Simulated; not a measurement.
## A series of single points on SnO₂

System: SnO₂ (12 atoms in the cell).
Method: DFT r2SCAN, scalar-relativistic, plane waves, PAW, no spin polarisation.

The 6 runs differ only in the geometry, by a shift of atoms along one path in a fixed cell. The shift s is measured from run 4: O5 moves along the Cartesian direction (0.00, 0.00, 1.00). The structure derives from a Materials Project entry.

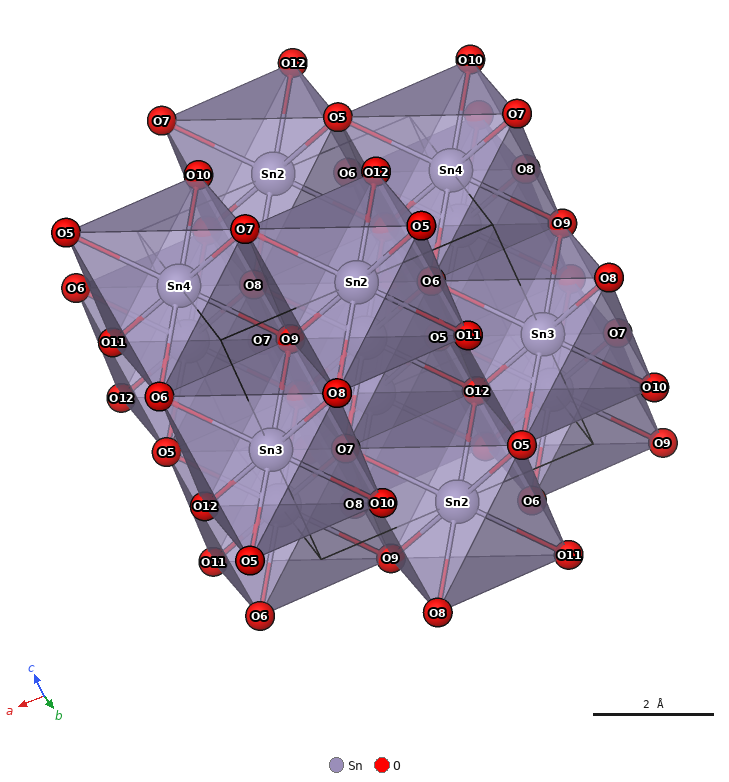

Figure 1. The structure of run 4 (polyhedral view of the cell of the calculation, seen at an oblique angle; polyhedra are completed across the faces of the cell; atoms are numbered from 1 in the order of the input). An atom can appear more than once, as a periodic image.

## Input of run 4
```yaml
crystal:
  lattice:
    - [0.0, 3.7061740619, 4.3549526356]
    - [-3.2096408885, -1.853087031, 4.3549526356]
    - [3.2096408885, -1.853087031, 4.3549526356]
  atoms:
    - { symbol: Sn, position: [0.5, 0.5, 0.5] }
    - { symbol: Sn, position: [0.5, 0.0, 0.0] }
    - { symbol: Sn, position: [0.0, 0.0, 0.5] }
    - { symbol: Sn, position: [0.0, 0.5, 0.0] }
    - { symbol: O, position: [0.2463517608, 0.2463517608, 0.2463517608] }
    - { symbol: O, position: [0.2412464623, 0.7412464623, 0.7412464623] }
    - { symbol: O, position: [0.7412464623, 0.7412464623, 0.2412464623] }
    - { symbol: O, position: [0.7412464623, 0.2412464623, 0.7412464623] }
    - { symbol: O, position: [0.7587535377, 0.7587535377, 0.7587535377] }
    - { symbol: O, position: [0.7587535377, 0.2587535377, 0.2587535377] }
    - { symbol: O, position: [0.2587535377, 0.2587535377, 0.7587535377] }
    - { symbol: O, position: [0.2587535377, 0.7587535377, 0.2587535377] }
basis:
  ecutwfc: 500
kpoints:
  mp_grid: { grid: [6, 6, 6] }
hamiltonian:
  xc: r2scan
scf:
  occupations: { method: gaussian, width: 0.05 }
output:
  forces: true
  stress: true
  eigenvalues: true
```

Command:
```bash
dft run input.yaml --threads 1 --pin off --max-ram 2560MiB --backend cpu --events-out ev --progress --plain --runs-dir out
```

Lattice vectors (Å) and fractional positions of run 4:
```
   0.000000    3.706174    4.354953
  -3.209641   -1.853087    4.354953
   3.209641   -1.853087    4.354953
Sn  0.500000  0.500000  0.500000
Sn  0.500000  0.000000  0.000000
Sn  0.000000  0.000000  0.500000
Sn -0.000000  0.500000  0.000000
O   0.246352  0.246352  0.246352
O   0.241246  0.741246  0.741246
O   0.741246  0.741246  0.241246
O   0.741246  0.241246  0.741246
O   0.758754  0.758754  0.758754
O   0.758754  0.258754  0.258754
O   0.258754  0.258754  0.758754
O   0.258754  0.758754  0.258754
```

Run 5 differs from it as follows:
```diff
-    - { symbol: O, position: [0.2463517608, 0.2463517608, 0.2463517608] }
+    - { symbol: O, position: [0.2514494053, 0.2514494053, 0.2514494053] }
```

## Results, with one run withheld

```csv
run,shift s of O5 (Å),"free energy per atom, from the lowest run given (meV)",pressure (GPa),gap on the mesh (eV),force along the path (eV/Å)
1,−0.2667,18.10,2.77,2.46,2.437
2,−0.2000,6.80,1.77,2.46,1.624
3,−0.1334,0.06,0.86,2.45,0.808
4,0.0000,0.00,−0.73,2.35,−0.783
5,0.0666,?,?,?,?
6,0.1333,16.96,−1.97,2.15,−2.243
```

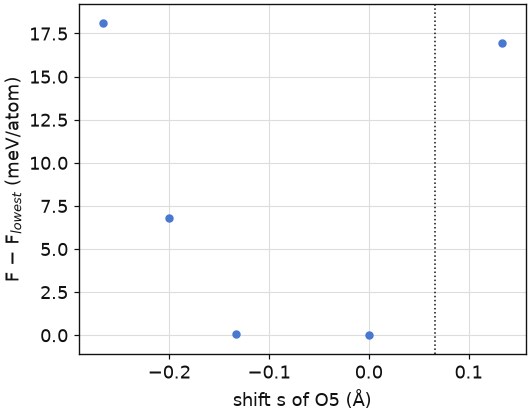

Figure 2. Free energy per atom of the runs given; the dotted line marks run 5.

What should run 5 give?

A cubic polynomial in the coordinate, fitted to the 5 runs given, misses them by at most 0.02 meV per atom. With x = s + 0.0934, it reads F = −1.7941 − 26.737 x + 497.28 x² − 63.56 x³ (meV per atom). At run 5 it gives 6.40 meV per atom, and the run itself gives 6.44. The slope of the fit gives a force −dF/ds of −1.530 eV/Å along the path (summed over the atoms that move), and the printed forces give −1.533 eV/Å. The fit has its minimum at s = −0.0664 Å. The gap on the mesh goes, without turning, from 2.46 eV in run 1 to 2.15 eV in run 6; run 5 has 2.25 eV. These are gaps of this functional on this mesh, which can miss the band edges; they aren't the measured gap.

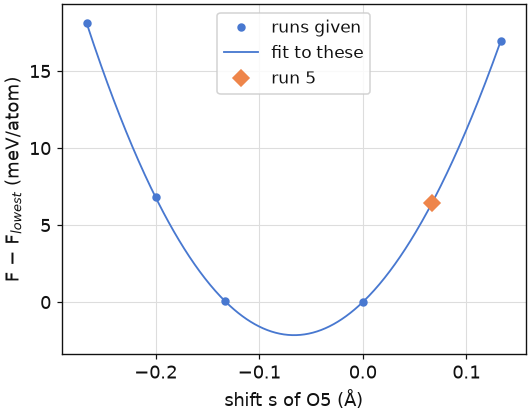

Figure 3. The fit and the withheld run.

## Output, shortened to warnings, some set-up lines, iterations and results (run 5)
```
Basis set: ecut = 500 eV, 3975 PW (Γ), exchange–correlation on 180×180×180 points (64 copies of the dense FFT grid, shifted against one another)
Symmetry: 6 space group operations
k-points: 32 of 216 (time reversal used)
Initial density: superposition of atomic densities (neutral atoms: chi_scale 0, normalization atom), corrected by the library's trained network
[...]
SCF iter   1: F=—  HF=-28702.015626 eV  |F-HF|=—  |Δ(HF+E_count)|=         —  Δρ=9.55e-3  dr2=1.03e-1  dr2_τ=4.88e-1  ethr=1.77e-3  ⟨swp⟩=5.6  Hψ=8031  notcnv=0  defer=62
SCF iter   2: F=—  HF=-28702.254594 eV  |F-HF|=—  |Δ(HF+E_count)|=   2.39e-1  Δρ=5.80e-3  dr2=3.28e-2  dr2_τ=1.55e-3  ethr=9.95e-5  ⟨swp⟩=2.3  Hψ=3604  notcnv=0  defer=190
SCF iter   3: F=—  HF=-28702.251206 eV  |F-HF|=—  |Δ(HF+E_count)|=   3.39e-3  Δρ=9.96e-4  dr2=1.13e-3  dr2_τ=2.03e-4  ethr=3.16e-5  ⟨swp⟩=2.0  Hψ=2647  notcnv=0  defer=62
SCF iter   4: F=—  HF=-28702.251446 eV  |F-HF|=—  |Δ(HF+E_count)|=   2.40e-4  Δρ=8.10e-4  dr2=8.56e-4  dr2_τ=1.33e-4  ethr=1.09e-6  ⟨swp⟩=3.2  Hψ=4335  notcnv=0  defer=62
SCF iter   5: F=—  HF=-28702.251278 eV  |F-HF|=—  |Δ(HF+E_count)|=   1.68e-4  Δρ=1.64e-4  dr2=2.84e-5  dr2_τ=2.93e-6  ethr=8.23e-7  ⟨swp⟩=2.0  Hψ=2652  notcnv=0  defer=62
SCF iter   6: F=—  HF=-28702.251190 eV  |F-HF|=—  |Δ(HF+E_count)|=   8.75e-5  Δρ=6.36e-5  dr2=5.86e-6  dr2_τ=4.38e-7  ethr=2.74e-8  ⟨swp⟩=2.0  Hψ=2841  notcnv=0  defer=62
SCF iter   7: F=—  HF=-28702.251190 eV  |F-HF|=—  |Δ(HF+E_count)|=   1.10e-7  Δρ=1.50e-5  dr2=2.40e-7  dr2_τ=3.29e-8  ethr=5.63e-9  ⟨swp⟩=2.0  Hψ=2758  notcnv=0  defer=62
SCF iter   8: F=—  HF=-28702.251190 eV  |F-HF|=—  |Δ(HF+E_count)|=   1.01e-7  Δρ=8.79e-6  dr2=1.03e-7  dr2_τ=1.30e-8  ethr=9.62e-11  ⟨swp⟩=9.8  Hψ=8786  notcnv=0
SCF iter   9: F=-28702.251190 eV  HF=-28702.251190 eV  |F-HF|=7.87e-9  |Δ(HF+E_count)|=   7.67e-9  Δρ=3.01e-6  dr2=1.36e-8  dr2_τ=1.26e-9  ethr=9.62e-11  ⟨swp⟩=5.0  Hψ=6602  …
SCF 1 converged in 9 iterations: F = -28702.251190 eV  dr2 = 1.36e-8
SCF converged after 9 iterations
Free energy (F): -28702.251190 eV
Harris-Foulkes:  -28702.251190 eV  (|F-HF|=7.87e-9)
Internal energy: -28702.251190 eV  (E = F + TS)
E sigma→0 (E₀):  -28702.251190 eV
Fermi energy:    8.712828 eV
--- Per-component energies (eV) ---
  E_band       = -444.094073
  E_kinetic    = 2164.832867
  E_local      = -6700.503959  (includes V_loc(G=0)·N_el)
  E_nonlocal   = 260.333606
  E_hartree    = 3411.257640
  E_xc         = -2072.745767
  E_vxc        = -1247.647438  (∫ρ·V_xc dr)
  E_paw        = -17964.228896  (= ΣΔE_a)
  E_vpaw       = -1823.144310  (= ΣTr[D̂ρ^β])
  E_aug_tail   = 0.008308  (compensation charges beyond the density's cutoff)
  E_vtau       = 79.507815  (kinetic-family band-sum trace: ∫τ·v_τ [+ j·A + Jᵃ·Aᵃ] dr)
  E_ewald      = -7803.890740
  E_core_change = 2.685752  (= ΣΔE_core)
  E_smearing   = -0.000000  (= −TS)
  E_closure    = 0.000000  (closes the sum)
  Σ components = -28702.251190   (vs F -28702.251190, Δ=0.00e0)
--- Forces (eV/Å), atoms counted from 1 ---
  atom   1  Sn     0.00000000    -0.00000000     0.04712518
  atom   2  Sn     0.00000000    -0.33585974     0.38067680
  atom   3  Sn    -0.29086307     0.16792987     0.38067680
  atom   4  Sn     0.29086307     0.16792987     0.38067680
  atom   5  O     -0.00000000     0.00000000    -1.53317301
  atom   6  O     -0.00000000     0.01061600    -0.03192280
  atom   7  O      0.00919372    -0.00530800    -0.03192280
  atom   8  O     -0.00919372    -0.00530800    -0.03192280
  atom   9  O      0.00000000    -0.00000000     0.01773296
  atom  10  O      0.00000000     0.27345959     0.14068869
  atom  11  O      0.23682295    -0.13672979     0.14068869
  atom  12  O     -0.23682295    -0.13672979     0.14068869
  max |Σ_I F_I| component: 1.32e-5 eV/Å
--- Stress (GPa, compression-positive) ---
       -1.128282       0.000000      -0.000000
        0.000000      -1.128282       0.000000
       -0.000000       0.000000      -1.932967
  P = ⅓ Tr σ = -1.3965 GPa (-13.965 kbar)
```

Cost: 6 timed runs behind this (r2SCAN single point; inputs of 12 atoms) took 59 to 69 s of wall time each (median 60 s), on one thread of Arm Neoverse V1. The hosts were shared with other jobs. The program was a development build.
